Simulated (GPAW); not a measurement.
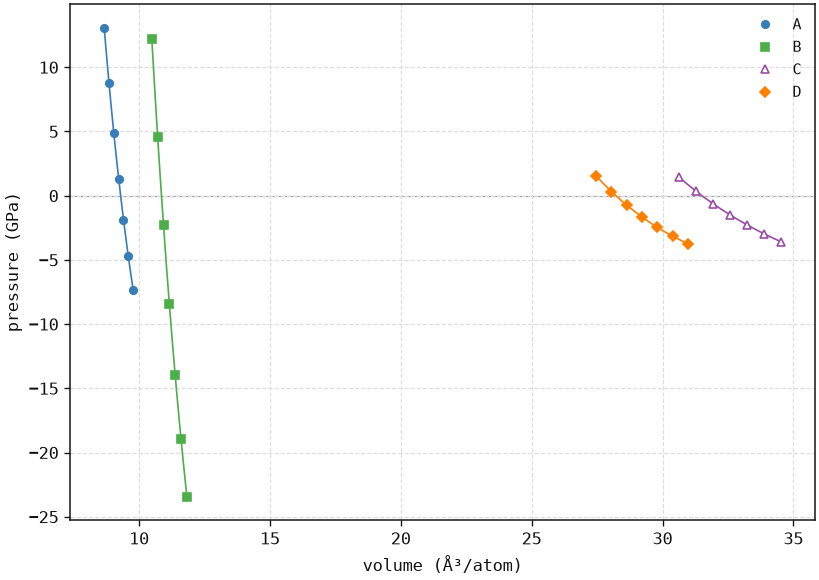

The plot gives the computed pressure against volume, with one curve for each compound, for BaS, InTe, MgO and NbC (all in space group Fm-3m (No. 225)). The labels are replaced by letters.

Computed with GPAW 26.7.0: PAW DFT in plane waves, on a grid or in atomic orbitals, no spin polarisation; energies at scaled volumes of the given cell, shape and fractions fixed, counted from the fit's minimum, third-order Birch-Murnaghan fit. Level: PBEsol with D4.

occupations Fermi–Dirac; smearing width 0.05 eV; potentials PAW data sets made by gpaw setup for the functional.

Which letter stands for which compound?

Answer. A: MgO; B: NbC; C: BaS; D: InTe.

Run times: 4 timed runs behind this (PBEsol+D4 equation of state; inputs of 2 atoms) took 42 s to 2.2 min of wall time each, on one thread of various Arm Neoverse and Intel Xeon processors. The hosts were shared, so the times are rough.
